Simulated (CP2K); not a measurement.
# Energy of AlPt$_{3}$ along an even scaling of the cell

System: AlPt$_{3}$ (Pm-3m, 4 atoms in the cell).
Method: Kohn-Sham DFT of a periodic cell, PBEsol, GTH-PBE with UZH-TZVP basis, no spin polarisation (CP2K 2026.2).

The 6 runs differ only in the geometry, by an even scaling of the cell at fixed fractional positions. The structure derives from a Materials Project entry.

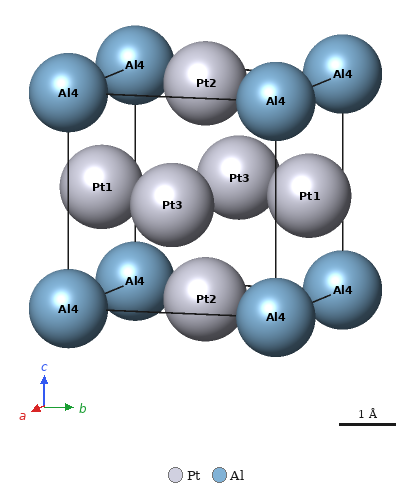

Figure 1. The structure of run 4 (spheres-only view of the cell of the calculation, seen slightly off an axis; atoms are numbered from 1 in the order of the input).

**Input of run 4**
```
&GLOBAL
  PROJECT alpt3_eos
  RUN_TYPE ENERGY_FORCE
  PRINT_LEVEL LOW
&END GLOBAL
&FORCE_EVAL
  METHOD QS
  STRESS_TENSOR ANALYTICAL
  &DFT
    BASIS_SET_FILE_NAME BASIS_MOLOPT_UZH
    POTENTIAL_FILE_NAME POTENTIAL_UZH
    WFN_RESTART_FILE_NAME previous-RESTART.kp
    &MGRID
      CUTOFF 450
      REL_CUTOFF 60
      NGRIDS 5
    &END MGRID
    &QS
      METHOD GPW
      EPS_DEFAULT 1.0E-9
    &END QS
    &KPOINTS
      SCHEME MONKHORST-PACK 7 7 7
      GAMMA_CENTERED T
      SYMMETRY T
      SYMMETRY_BACKEND SPGLIB
    &END KPOINTS
    &SCF
      SCF_GUESS RESTART
      EPS_SCF 1.0E-6
      MAX_SCF 100
      ADDED_MOS 23
      CHOLESKY OFF
      EPS_EIGVAL 1.0E-7
      &DIAGONALIZATION ON
        ALGORITHM STANDARD
      &END DIAGONALIZATION
      &MIXING ON
        METHOD BROYDEN_MIXING
        ALPHA 0.4
        BETA 1.5
        NBUFFER 8
      &END MIXING
      &SMEAR ON
        METHOD FERMI_DIRAC
        ELECTRONIC_TEMPERATURE 116.05
      &END SMEAR
    &END SCF
    &XC
      &XC_FUNCTIONAL
        &GGA_X_PBE_SOL
        &END GGA_X_PBE_SOL
        &GGA_C_PBE_SOL
        &END GGA_C_PBE_SOL
      &END XC_FUNCTIONAL
    &END XC
    &PRINT
      &KPOINTS ON
      &END KPOINTS
      &MULLIKEN ON
      &END MULLIKEN
      &MO ON
        ENERGIES T
        OCCUPATION_NUMBERS T
        &EACH
          QS_SCF 0
        &END EACH
        ADD_LAST NUMERIC
      &END MO
    &END PRINT
  &END DFT
  &SUBSYS
    &CELL
      A 3.9156936281 0.0000000000 0.0000000000
      B 0.0000000000 3.9156936281 0.0000000000
      C 0.0000000000 0.0000000000 3.9156936281
      PERIODIC XYZ
    &END CELL
    &COORD
      SCALED
      Pt  0.5000000000 0.0000000000 0.5000000000
      Pt  0.5000000000 0.5000000000 0.0000000000
      Pt  0.0000000000 0.5000000000 0.5000000000
      Al  0.0000000000 0.0000000000 0.0000000000
    &END COORD
    &KIND Pt
      BASIS_SET TZVP-MOLOPT-PBE-GTH-q18
      POTENTIAL GTH-PBE-q18
    &END KIND
    &KIND Al
      BASIS_SET TZVP-MOLOPT-PBE-GTH-q3
      POTENTIAL GTH-PBE-q3
    &END KIND
    &PRINT
      &ATOMIC_COORDINATES ON
      &END ATOMIC_COORDINATES
      &CELL ON
      &END CELL
    &END PRINT
  &END SUBSYS
  &PRINT
    &FORCES ON
    &END FORCES
    &STRESS_TENSOR ON
    &END STRESS_TENSOR
  &END PRINT
&END FORCE_EVAL
```

Command:
```bash
OMP_NUM_THREADS=1 mpirun -n 2 cp2k.psmp -i alpt3_eos.inp -o alpt3_eos.out
```

Lattice vectors (Å) and fractional positions of run 4:
```
   3.915694    0.000000    0.000000
   0.000000    3.915694    0.000000
   0.000000    0.000000    3.915694
Pt  0.500000  0.000000  0.500000
Pt  0.500000  0.500000  0.000000
Pt  0.000000  0.500000  0.500000
Al  0.000000  0.000000  0.000000
```

Run 5 differs from it as follows:
```diff
-      A 3.9156936281 0.0000000000 0.0000000000
-      B 0.0000000000 3.9156936281 0.0000000000
-      C 0.0000000000 0.0000000000 3.9156936281
+      A 3.9411209226 0.0000000000 0.0000000000
+      B 0.0000000000 3.9411209226 0.0000000000
+      C 0.0000000000 0.0000000000 3.9411209226
```

**Results, with one run withheld**

```tsv
run	volume per atom (Å³)	free energy per atom, from the lowest run given (meV)	pressure (GPa)
1	13.832	31.77	15.11
2	14.127	10.22	8.50
3	14.421	0.00	2.74
4	15.009	8.54	−7.00
5	15.304	?	?
6	15.598	48.93	−14.67
```

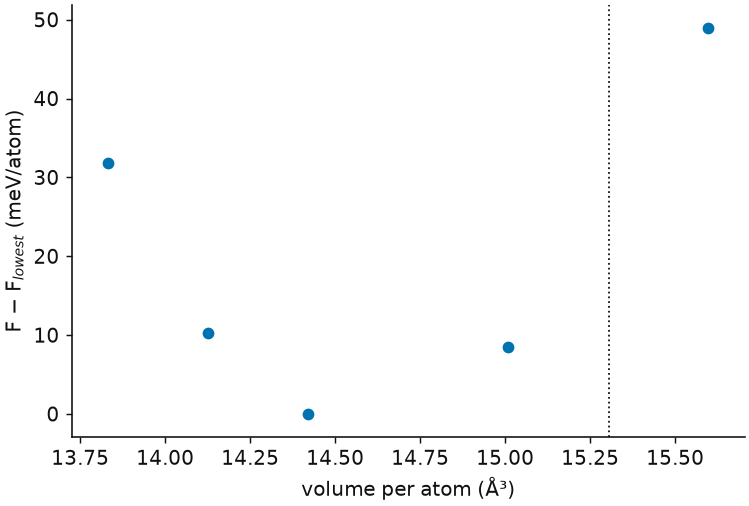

Figure 2. Free energy per atom of the runs given; the dotted line marks run 5.

Fit the runs given and predict run 5.

A cubic polynomial in V^(−2/3) (the Birch–Murnaghan form), fitted to the 5 runs given, misses them by at most 0.01 meV per atom. With x = V^(−2/3) − 0.16760 Å⁻², it reads F = −1.265 − 27.316 x + 9.2607e+05 x² + 2.2809e+06 x³ (meV per atom). At run 5 it gives 25.24 meV per atom, and the run itself gives 25.22. The slope of the fit gives a pressure −dF/dV of −11.07 GPa there, and the run prints −11.07 GPa. The fit has its minimum at 14.572 Å³ per atom, where V d²F/dV² gives 254 GPa: the bulk modulus at this level, since symmetry fixes the shape and the positions.

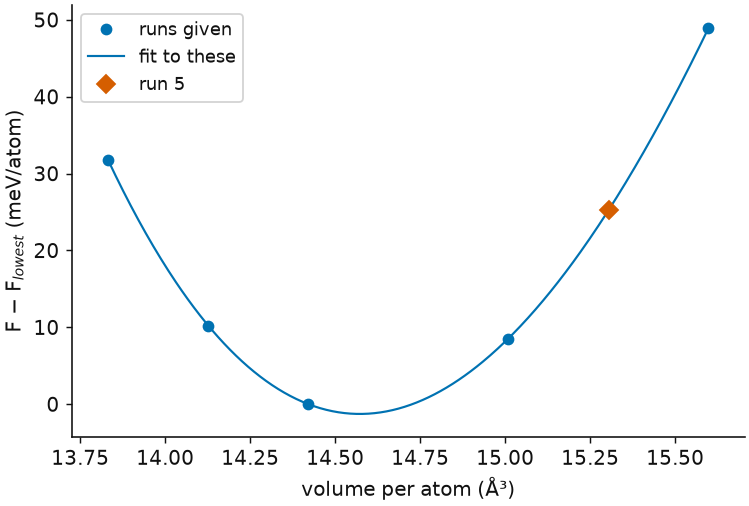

Figure 3. The fit and the withheld run.

**Some lines of the output (run 5)**
```
[...]
 CELL| Volume [angstrom^3]:                                            61.215201
 CELL_REF| Volume [angstrom^3]:                                        61.215201
                        Smear method:                                FERMI_DIRAC
  Step     Update method      Time    Convergence         Total energy    Change
  Fermi energy:                                                 0.49562704077507
  Total energy:                                              -362.44704565133594
  Total energy (extrapolated to T->0):                       -362.44701945480858
 MO| E(Fermi):            0.495627 a.u.         13.486698 eV
 MO| Band gap:            0.084366 a.u.          2.295707 eV
 MO| Band gap:            0.088033 a.u.          2.395503 eV
 MO| Band gap:            0.099091 a.u.          2.696395 eV
```

Notes: Spin–orbit coupling is left out, which matters for Pt.

Cost: 6 timed runs behind this (PBEsol single point; inputs of 4 atoms) needed 63 s to 1.9 min of wall time each (median 1.8 min), on 2 MPI ranks of AMD EPYC 7571. The hosts were shared with other jobs.
